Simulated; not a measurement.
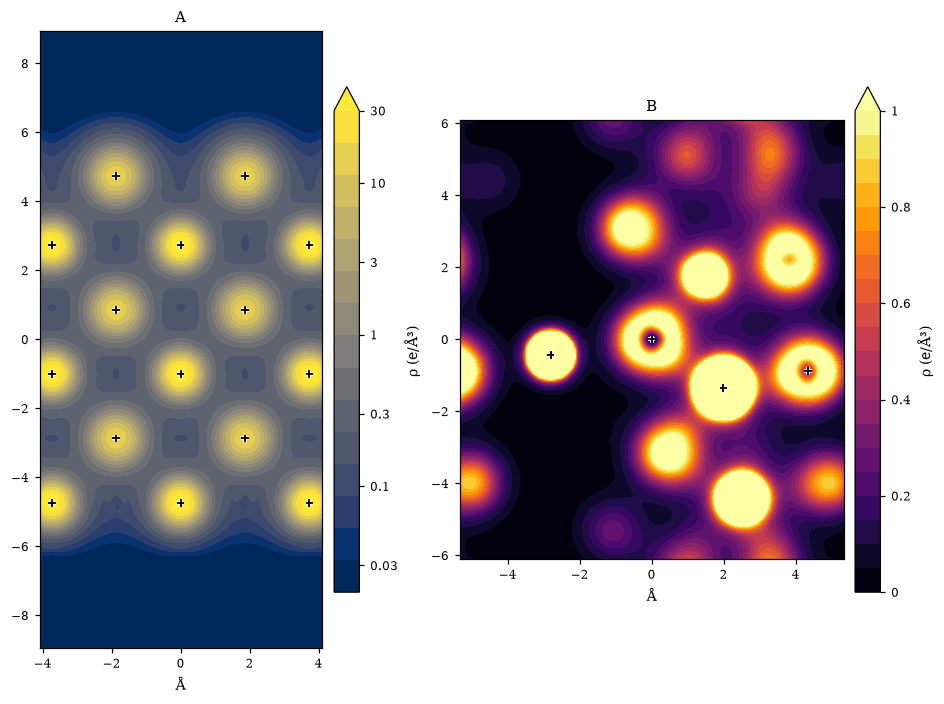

The valence pseudo-density of 2 systems, each on a plane through atoms (crosses mark nuclei in the plane).

Level of theory: DFT PBE, scalar-relativistic, plane waves, PAW.

System 1: Ni₃Sn (slab), the (100) plane of the calculation cell, a cut from vacuum to vacuum. Relaxed with some atoms or directions held in place (force components of up to 0.6 eV/Å remain); computed without spin polarisation.

```cif
data_structure
_symmetry_space_group_name_H-M 'P 1'
_symmetry_Int_Tables_number 1
_cell_length_a 3.7349
_cell_length_b 3.7349
_cell_length_c 26.3373
_cell_angle_alpha 90.000
_cell_angle_beta 90.000
_cell_angle_gamma 90.000
_cell_volume 367.39
loop_
_atom_site_label
_atom_site_type_symbol
_atom_site_fract_x
_atom_site_fract_y
_atom_site_fract_z
_atom_site_occupancy
Ni1 Ni 0.00000 0.50000 0.32274 1
Ni2 Ni 0.50000 0.00000 0.32274 1
Ni3 Ni 0.50000 0.50000 0.39364 1
Sn1 Sn 0.00000 0.00000 0.39364 1
Ni4 Ni 0.00000 0.50000 0.46455 1
Ni5 Ni 0.50000 0.00000 0.46455 1
Ni6 Ni 0.50000 0.50000 0.53590 1
Sn2 Sn 0.00000 0.00000 0.53520 1
Ni7 Ni 0.00000 0.50000 0.60634 1
Ni8 Ni 0.50000 0.00000 0.60634 1
Ni9 Ni 0.50000 0.50000 0.66879 1
Sn3 Sn 0.00000 0.00000 0.68233 1
```

System 2: NaMo₁₃S₂₆ (cell with a defect), the (110) plane of the calculation cell. Spin-polarised.

> Match each panel to its system.

Panel A is system 1, Ni₃Sn: the plane holds Ni and Sn. Ni–Sn (2.64 Å): ρ is about 0.32 e/Å³ halfway. Panel B is system 2, NaMo₁₃S₂₆: the plane holds Mo, S and Na. Mo–S (2.41 Å): the density is about 0.59 e/Å³ at the midpoint.

Run times: of two timed runs behind this (PBE relaxation; inputs of 12 to 40 atoms), the shorter needed 48 s of wall time and the longer 6.5 min, on 4 threads of AMD EPYC 9R45 (Zen 5) or Intel Xeon Platinum 8488C (Sapphire Rapids). Launch command: `dft run input.yaml --threads 4 --pin off --max-ram 10240MiB --backend cpu --events-out ev --progress --plain --runs-dir out`. The hosts were shared, and the program was a development build.
